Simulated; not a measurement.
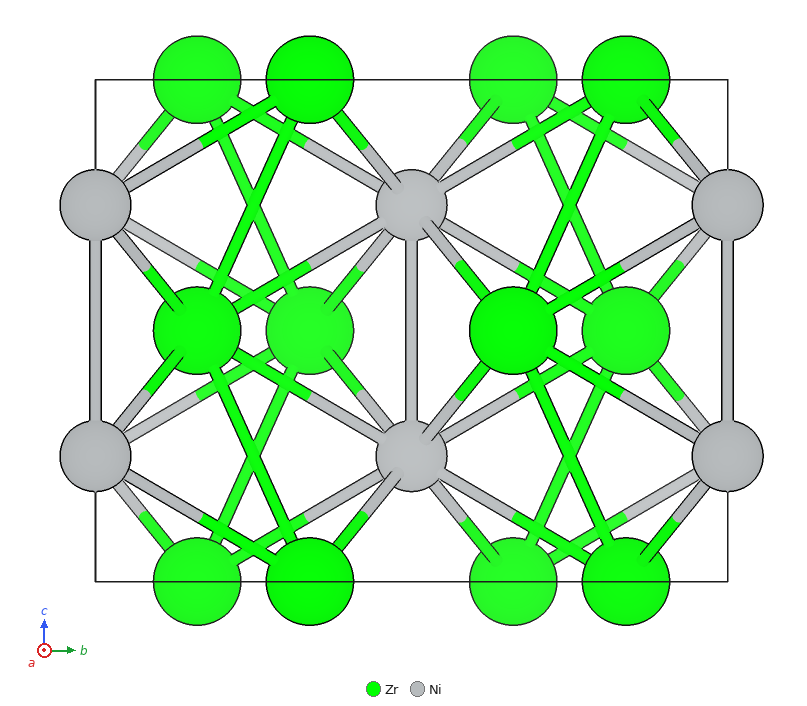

Shown here is a ball-and-stick view of the crystal, taken along the a axis. Atoms at the boundary of the conventional unit cell (the box) are drawn once for each face, edge or corner they touch.

Cell dimensions are a = 6.26 Å, b = 6.26 Å, c = 4.97 Å, α = 90.00°, β = 90.00°, γ = 90.00°.

Contacts drawn as bonds: Ni–Ni up to 2.78 Å, Ni–Zr up to 2.98 Å, Zr–Zr up to 3.04 Å (cut-off distances).

The composition is Zr2Ni.

Question: Lattice type?

Answer: Body-centred tetragonal.

Question: What extended units do the bonds make?

Answer: The bonds build a three-dimensional framework.

The structure was taken from a structure based on an entry of the Crystallography Open Database. It was relaxed at fixed volume with the program, DFT PBE, scalar-relativistic, plane waves, PAW.

At this level of theory the cell isn't at rest (compressed, at 19 GPa), so its distances can differ from those at equilibrium, the more so the softer the solid.

The PBE fixed-volume relaxation behind this (6 atoms in its input) needed 1.9 min (wall time) on one thread (processor not recorded). Command: `dft run input.yaml --threads 1 --pin off --max-ram 2560MiB --backend cpu --events-out ev --progress --plain --runs-dir out`. The program was a development build.
